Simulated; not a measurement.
**What a change does: single-point calculation on Zr₆O₁₁**

System: Zr₆O₁₁ (P1, 17 atoms in the cell).
Method of the first run: DFT PBEsol, scalar-relativistic, plane waves, PAW, no spin polarisation.

The structure derives from a Materials Project entry. Text and figures count atoms from 1; the logs count them from 0 in places.

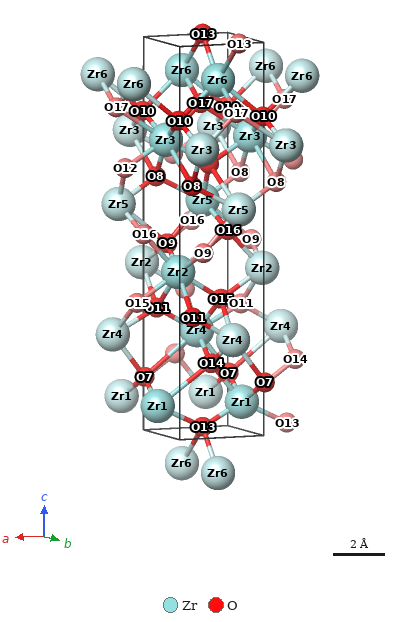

**Figure 1.** The structure (ball-and-stick view of the cell of the calculation, seen at an oblique angle; neighbours outside the cell are drawn fainter; atoms are numbered from 1 in the order of the input).

### Input file, the first run
```yaml
crystal:
  lattice:
    - [3.5963467413, 0.0, 0.0]
    - [0.0, 3.608537385, 0.0]
    - [0.0, 0.0, 15.5612349331]
  atoms:
    - { symbol: Zr, position: [0.0713585565, 0.5599770414, 0.0756952482] }
    - { symbol: Zr, position: [0.8370929779, 0.5792943812, 0.4142571893] }
    - { symbol: Zr, position: [0.9399471147, 0.482153022, 0.7494794138] }
    - { symbol: Zr, position: [0.4050137524, 0.0937919245, 0.2495100278] }
    - { symbol: Zr, position: [0.3555643286, 0.1383021377, 0.5819774801] }
    - { symbol: Zr, position: [0.5118276238, 0.9265693333, 0.9081875278] }
    - { symbol: O, position: [0.0178259415, 0.0716825827, 0.1371333163] }
    - { symbol: O, position: [0.8829903227, 0.074765367, 0.6454376884] }
    - { symbol: O, position: [0.7560022444, 0.090833149, 0.4743403536] }
    - { symbol: O, position: [0.0113988052, 0.9960153357, 0.8116248024] }
    - { symbol: O, position: [0.8748365194, 0.0730229869, 0.3114169687] }
    - { symbol: O, position: [0.4476889367, 0.5296208036, 0.6840471996] }
    - { symbol: O, position: [0.5366159791, 0.5578384997, 0.0169622843] }
    - { symbol: O, position: [0.4455982039, 0.5773993539, 0.1779376049] }
    - { symbol: O, position: [0.3290168708, 0.5841998292, 0.3411434693] }
    - { symbol: O, position: [0.257636759, 0.604242172, 0.5152995023] }
    - { symbol: O, position: [0.5293085396, 0.4761370165, 0.8380968362] }
basis:
  ecutwfc: 420
kpoints:
  mp_grid: { grid: [10, 10, 4] }
hamiltonian:
  xc: pbesol
scf:
  occupations: { method: fermi_dirac, width: 0.0776 }
output:
  forces: true
  stress: true
  eigenvalues: true
  populations: true
```

Launched with:
```bash
dft run input.yaml --threads 4 --pin off --max-ram 9216MiB --backend cpu --events-out ev --progress --plain --runs-dir out
```

Hardware: 4 threads of Intel Xeon @ 2.70GHz, 189 GiB of memory available, shared host.

### Output, shortened to warnings, some set-up lines, iterations and results (the first run)
```
Basis set: ecut = 420 eV, 3913 PW (Γ), exchange–correlation on 50×50×216 points (8 copies of the dense FFT grid, shifted against one another)
Symmetry: 1 space group operations
k-points: 204 of 400 (time reversal used)
Initial density: superposition of atomic densities (neutral atoms: chi_scale 0, normalization atom), corrected by the library's trained network
[...]
SCF iter   1: F=—  HF=-30968.421651 eV  |F-HF|=—  |Δ(HF+E_count)|=         —  Δρ=1.77e-2  dr2=6.31e-1  ethr=1.77e-3  ⟨swp⟩=5.1  Hψ=67201  notcnv=0  defer=59
SCF iter   2: F=—  HF=-30969.353163 eV  |F-HF|=—  |Δ(HF+E_count)|=   9.32e-1  Δρ=4.06e-2  dr2=1.90e1  ethr=4.57e-4  ⟨swp⟩=4.1  Hψ=36264  notcnv=0  defer=672  recentre
SCF iter   3: F=—  HF=-30968.296894 eV  |F-HF|=—  |Δ(HF+E_count)|=    1.06e0  Δρ=6.35e-3  dr2=8.98e-2  ethr=4.57e-4  ⟨swp⟩=3.1  Hψ=34705  notcnv=0  defer=565
SCF iter   4: F=—  HF=-30968.280392 eV  |F-HF|=—  |Δ(HF+E_count)|=   1.65e-2  Δρ=2.44e-3  dr2=1.79e-2  ethr=6.51e-5  ⟨swp⟩=2.1  Hψ=29049  notcnv=0  defer=560
SCF iter   5: F=—  HF=-30968.277117 eV  |F-HF|=—  |Δ(HF+E_count)|=   3.27e-3  Δρ=7.74e-4  dr2=3.27e-3  ethr=1.30e-5  ⟨swp⟩=3.0  Hψ=30977  notcnv=0  defer=560
[... 6 lines ...]
SCF iter  12: F=—  HF=-30968.275977 eV  |F-HF|=—  |Δ(HF+E_count)|=   6.12e-7  Δρ=2.18e-5  dr2=1.90e-6  ethr=5.05e-9  ⟨swp⟩=2.0  Hψ=22227  notcnv=0  defer=690
SCF iter  13: F=—  HF=-30968.275977 eV  |F-HF|=—  |Δ(HF+E_count)|=   1.01e-7  Δρ=1.69e-5  dr2=9.22e-7  ethr=1.38e-9  ⟨swp⟩=2.0  Hψ=25427  notcnv=0  defer=690
SCF iter  14: F=—  HF=-30968.275976 eV  |F-HF|=—  |Δ(HF+E_count)|=   1.15e-7  Δρ=6.16e-6  dr2=3.01e-7  ethr=6.68e-10  ⟨swp⟩=2.0  Hψ=23650  notcnv=0  defer=690
SCF iter  15: F=-30968.275976 eV  HF=-30968.275976 eV  |F-HF|=6.50e-8  |Δ(HF+E_count)|=   3.59e-8  Δρ=2.64e-6  dr2=7.59e-8  ethr=7.25e-11  ⟨swp⟩=11.9  Hψ=59142  notcnv=0
SCF 1 converged in 15 iterations: F = -30968.275976 eV  dr2 = 7.59e-8
SCF converged after 15 iterations
Free energy (F): -30968.275976 eV
Harris-Foulkes:  -30968.275976 eV  (|F-HF|=6.50e-8)
Internal energy: -30968.260438 eV  (E = F + TS)
E sigma→0 (E₀):  -30968.268207 eV
Entropy (-TS):   -0.015538 eV (-0.914 meV/atom)
Fermi energy:    13.848458 eV
--- Per-component energies (eV) ---
  E_band       = -515.624850
  E_kinetic    = 3950.116566
  E_local      = -7614.402904  (includes V_loc(G=0)·N_el)
  E_nonlocal   = 998.832736
  E_hartree    = 2606.203437
  E_xc         = -1777.807031
  E_vxc        = -2188.453351  (∫ρ·V_xc dr)
  E_paw        = -19070.917656  (= ΣΔE_a)
  E_vpaw       = -874.157048  (= ΣTr[D̂ρ^β])
  E_aug_tail   = 0.027361  (compensation charges beyond the density's cutoff)
  E_ewald      = -10061.695437
  E_core_change = 1.382490  (= ΣΔE_core)
  E_smearing   = -0.015538  (= −TS)
  E_closure    = 0.000000  (closes the sum)
  Σ components = -30968.275976   (vs F -30968.275976, Δ=0.00e0)
--- Forces (eV/Å), atoms counted from 1 ---
  atom   1  Zr    -2.42884455     0.60193495     1.55836074
  atom   2  Zr     0.18968120     0.57019773    -1.28604009
  atom   3  Zr     0.77179450     0.26986361    -1.18579737
  atom   4  Zr    -1.96722954    -0.36110316    -1.74498634
  atom   5  Zr     1.26305551    -0.85650817    -0.14201608
  atom   6  Zr     0.30808129     0.95420646     0.27941348
  atom   7  O     -0.71843447    -0.52486315    -0.38706737
  atom   8  O      0.22018131    -0.49623960    -0.27747663
  atom   9  O      0.02103557    -0.11149820     0.24223647
  atom  10  O      0.31537459    -0.70206544     0.31035189
  atom  11  O      0.74264332     0.30485585     0.53911880
  atom  12  O     -1.39203157     0.54907877    -0.94277645
  atom  13  O      1.68234742     0.29842600    -2.23414378
  atom  14  O      1.13911861     0.14393178     1.61450846
  atom  15  O      0.89547110    -0.31855743     1.22433209
  atom  16  O      0.31385210     0.20518979     0.17596006
  atom  17  O     -1.35610869    -0.52683238     2.25598163
  max |Σ_I F_I| component: 4.05e-5 eV/Å
--- Stress (GPa, compression-positive) ---
        6.881248      -1.306221      -3.474196
       -1.306221       2.076804      -0.456161
       -3.474195      -0.456161       3.978984
  P = ⅓ Tr σ = 4.3123 GPa (43.123 kbar)
--- Löwdin populations: 17 sites ---
  site symbol       q [e]
     0     Zr     10.8751
     1     Zr     10.5935
     2     Zr     10.6416
     3     Zr     10.6041
     4     Zr     10.6216
     5     Zr     11.0367
     6      O      6.6489
     7      O      6.6248
     8      O      6.6373
     9      O      6.6453
    10      O      6.6307
    11      O      6.6400
    12      O      6.5833
    13      O      6.6502
    14      O      6.6641
    15      O      6.6568
[...]
```

The input of the second run differs as follows (lines with − go, lines with + come):
```diff
-  ecutwfc: 420
+  ecutwfc: "58.8 Ry"
+  dispersion: d4
-  populations: true
```

What does this change do to the results?

The total energies belong to different models, so their difference says nothing on which is more stable or more accurate. The pressure goes from 4.31 to 2.47 GPa. The number of SCF iterations is the same. The plane waves at Γ go from 3913 to 10419. On the same kind of shared host the second run took about 2.1 times as long.

### Output, shortened to warnings, some set-up lines, iterations and results (the second run)
```
Basis set: ecut = 800.0147556320471 eV, 10419 PW (Γ), exchange–correlation on 72×72×288 points (8 copies of the dense FFT grid, shifted against one another)
Symmetry: 1 space group operations
k-points: 204 of 400 (time reversal used)
Initial density: superposition of atomic densities (neutral atoms: chi_scale 0, normalization atom), corrected by the library's trained network
[...]
SCF iter   1: F=—  HF=-30970.466619 eV  |F-HF|=—  |Δ(HF+E_count)|=         —  Δρ=1.75e-2  dr2=6.23e-1  ethr=1.77e-3  ⟨swp⟩=5.9  Hψ=67522  notcnv=0  defer=38
SCF iter   2: F=—  HF=-30971.388649 eV  |F-HF|=—  |Δ(HF+E_count)|=   9.22e-1  Δρ=4.03e-2  dr2=1.91e1  ethr=4.51e-4  ⟨swp⟩=4.3  Hψ=36521  notcnv=0  defer=672  recentre
SCF iter   3: F=—  HF=-30970.344403 eV  |F-HF|=—  |Δ(HF+E_count)|=    1.04e0  Δρ=6.36e-3  dr2=9.09e-2  ethr=4.51e-4  ⟨swp⟩=3.2  Hψ=34790  notcnv=0  defer=565
SCF iter   4: F=—  HF=-30970.327674 eV  |F-HF|=—  |Δ(HF+E_count)|=   1.67e-2  Δρ=2.45e-3  dr2=1.79e-2  ethr=6.59e-5  ⟨swp⟩=2.1  Hψ=28866  notcnv=0  defer=565
SCF iter   5: F=—  HF=-30970.324347 eV  |F-HF|=—  |Δ(HF+E_count)|=   3.33e-3  Δρ=7.75e-4  dr2=3.25e-3  ethr=1.30e-5  ⟨swp⟩=3.0  Hψ=30994  notcnv=0  defer=565
[... 6 lines ...]
SCF iter  12: F=—  HF=-30970.323942 eV  |F-HF|=—  |Δ(HF+E_count)|=   6.42e-7  Δρ=2.34e-5  dr2=2.06e-6  ethr=5.33e-9  ⟨swp⟩=2.0  Hψ=22327  notcnv=0  defer=714
SCF iter  13: F=—  HF=-30970.323942 eV  |F-HF|=—  |Δ(HF+E_count)|=   1.26e-7  Δρ=1.71e-5  dr2=9.96e-7  ethr=1.49e-9  ⟨swp⟩=2.0  Hψ=25468  notcnv=0  defer=714
SCF iter  14: F=—  HF=-30970.323942 eV  |F-HF|=—  |Δ(HF+E_count)|=   1.19e-7  Δρ=6.62e-6  dr2=3.39e-7  ethr=7.22e-10  ⟨swp⟩=2.0  Hψ=23772  notcnv=0  defer=714
SCF iter  15: F=-30970.323942 eV  HF=-30970.323942 eV  |F-HF|=7.51e-8  |Δ(HF+E_count)|=   4.03e-8  Δρ=2.74e-6  dr2=8.82e-8  ethr=7.25e-11  ⟨swp⟩=11.1  Hψ=75613  notcnv=0
SCF 1 converged in 15 iterations: F = -30970.323942 eV  dr2 = 8.82e-8
SCF converged after 15 iterations
Free energy (F): -30970.323942 eV
Harris-Foulkes:  -30970.323942 eV  (|F-HF|=7.51e-8)
Internal energy: -30970.308400 eV  (E = F + TS)
E sigma→0 (E₀):  -30970.316171 eV
Entropy (-TS):   -0.015542 eV (-0.914 meV/atom)
Fermi energy:    13.848546 eV
--- Per-component energies (eV) ---
  E_band       = -515.565043
  E_kinetic    = 3948.580554
  E_local      = -7614.286590  (includes V_loc(G=0)·N_el)
  E_nonlocal   = 1000.158791
  E_hartree    = 2606.217541
  E_xc         = -1777.421700
  E_vxc        = -2187.953748  (∫ρ·V_xc dr)
  E_paw        = -19071.275466  (= ΣΔE_a)
  E_vpaw       = -874.505909  (= ΣTr[D̂ρ^β])
  E_aug_tail   = 0.001776  (compensation charges beyond the density's cutoff)
  E_ewald      = -10061.695437
  E_disp       = -1.970358  (pairwise vdW)
  E_core_change = 1.382490  (= ΣΔE_core)
  E_smearing   = -0.015542  (= −TS)
  E_closure    = -0.000000  (closes the sum)
  Σ components = -30970.323942   (vs F -30970.323942, Δ=0.00e0)
--- Forces (eV/Å), atoms counted from 1 ---
  atom   1  Zr    -2.40701977     0.59745307     1.58757184
  atom   2  Zr     0.20007970     0.57077808    -1.27713034
  atom   3  Zr     0.75337495     0.25677263    -1.18605790
  atom   4  Zr    -1.97007169    -0.35850725    -1.73416364
  atom   5  Zr     1.26521121    -0.84216676    -0.13988507
  atom   6  Zr     0.31005723     0.93019544     0.25292928
  atom   7  O     -0.70257655    -0.51980466    -0.40436584
  atom   8  O      0.23717896    -0.47473070    -0.29325782
  atom   9  O      0.01458046    -0.10345400     0.22842001
  atom  10  O      0.30881289    -0.70171011     0.29686091
  atom  11  O      0.72643165     0.30770538     0.52163470
  atom  12  O     -1.39944839     0.52826824    -0.93594886
  atom  13  O      1.66891761     0.31682173    -2.22972282
  atom  14  O      1.12112556     0.13718309     1.63121651
  atom  15  O      0.90158914    -0.32246993     1.23628232
  atom  16  O      0.31000447     0.19091786     0.18680922
  atom  17  O     -1.33826044    -0.51323617     2.25876091
  max |Σ_I F_I| component: 4.66e-5 eV/Å
--- Stress (GPa, compression-positive) ---
        5.012148      -1.319344      -3.489760
       -1.319344       0.229182      -0.449648
       -3.489760      -0.449648       2.158887
  P = ⅓ Tr σ = 2.4667 GPa (24.667 kbar)
```

### The two runs side by side

```csv
quantity,the first run,the second run
outcome,converged,converged
free energy per atom (eV),−1821.6633,−1821.7838
"energy per atom, smearing taken to zero (eV)",−1821.6628,−1821.7833
pressure (GPa),4.31,2.47
largest force (eV/Å),2.948,2.945
SCF iterations,15,15
irreducible k-points,204,204
plane waves at Γ,3913,10419
wall time (shared host),2.5 min,5.2 min
```
